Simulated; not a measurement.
The coordinates of a crystal:

```
C
1.0
     2.33466    0.00000    0.00000
    -1.16733    2.02188    0.00000
     0.00000    0.00000    8.61356
C
2
Direct
  0.33333 0.66667 0.50000
  0.66667 0.33333 0.50000
```

### What crystal do these data define?

The element is carbon. The cell holds two atoms. C is linked to three C in a trigonal planar arrangement at 1.35 Å. The contacts within bonding distance build C layers parallel to (001).

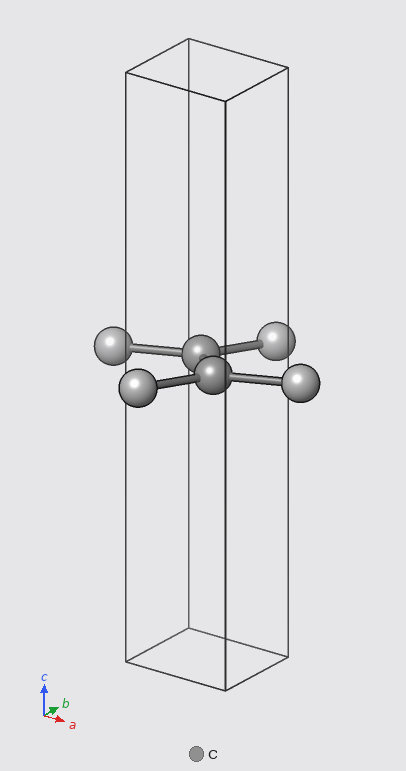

A ball-and-stick rendering, viewed slightly off an axis. The edges of the simulation cell are marked. Neighbours across the faces are drawn wherever a bond reaches them, in fainter colours. Colours: carbon grey.

It goes back to a structure listed in the Materials Project. The cell was then strained or its atoms displaced on purpose. A calculation with the program used it as input.

At this level of theory the cell isn't at rest (compressed, at 21 GPa), so its distances can differ from those at equilibrium, the more so the softer the solid.

Time and hardware: the PBEsol single point behind this (2 atoms in its input) took 7 s of wall time on one thread (processor not recorded). Command: `dft run input.yaml --threads 1 --pin off --max-ram 1331MiB --backend cpu --events-out ev --progress --plain --runs-dir out`. The program was a development build.
